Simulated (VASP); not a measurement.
Input

```
SYSTEM = Y2Ni2Sn
  PREC = Accurate
  ENCUT = 520
  EDIFF = 1E-7
  ISMEAR = -1
  SIGMA = 0.18
  LREAL = .FALSE.
  LASPH = .TRUE.
  NELM = 100
  ALGO = Fast
  ISIF = 2
  LWAVE = .FALSE.
  LCHARG = .TRUE.
  GGA = RP
  LELF = .TRUE.
  LVHAR = .TRUE.
  NBANDS = 36
```

Launched as:

```sh
cat potpaw_PBE.64/Y_sv/POTCAR potpaw_PBE.64/Ni/POTCAR potpaw_PBE.64/Sn_d/POTCAR > POTCAR
mpirun -np 1 vasp_std > vasp.out
```

Below, planes, directions and counts refer to the conventional cell (a = 4.27 Å, b = 5.60 Å, c = 8.29 Å, α = 90.00°, β = 90.00°, γ = 90.00°).

Space group Immm; a cell that goes back to a database of computed crystals (as listed there, or changed since), not necessarily the ambient phase; computed pressure about 5 GPa in this cell.

Level of theory: VASP 6.6.1, Kohn-Sham DFT of a periodic cell, RPBE, VASP PAW PBE potentials, recommended.

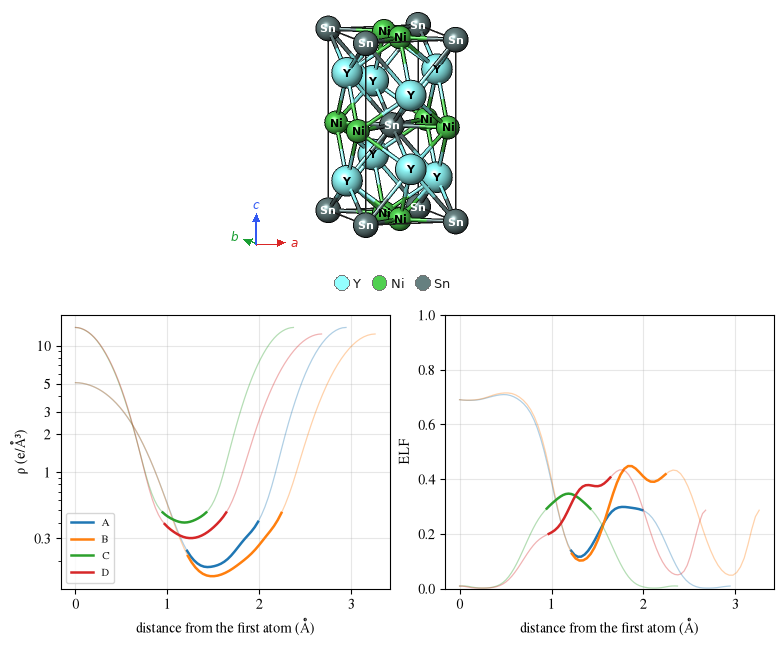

Y$_{2}$Ni$_{2}$Sn. Valence pseudo-density and electron localisation function along straight lines between neighbouring atoms. Thin, pale parts lie inside the atomic spheres. The structure is drawn too.

The density is the valence pseudo-density of a PAW calculation; it isn't the true density close to the nuclei.

**Which curve belongs to which contact (Ni–Ni, Ni–Sn, Y–Ni and Y–Sn)? The first atom named is at distance zero.**

Curve A: Y–Ni (2.94 Å): ρ is about 0.18 e/Å³ halfway; the ELF is about 0.20 at the midpoint (no localised pair shows between them). Curve B: Y–Sn (3.26 Å): ρ at the midpoint is about 0.16 e/Å³; the ELF is about 0.30 at the midpoint and 0.10 at its lowest between the atoms (no localised pair shows between them). Curve C: Ni–Ni (2.37 Å): ρ is about 0.4 e/Å³ halfway; the ELF is about 0.35 at the midpoint. Curve D: Ni–Sn (2.68 Å): the density is about 0.31 e/Å³ at the midpoint; the ELF is about 0.35 at the midpoint.

Time and hardware: the RPBE single point behind this (5 atoms in its input) needed 73 s (wall time) on one MPI rank of Intel Xeon Platinum 8488C (Sapphire Rapids). The host was shared with other jobs.
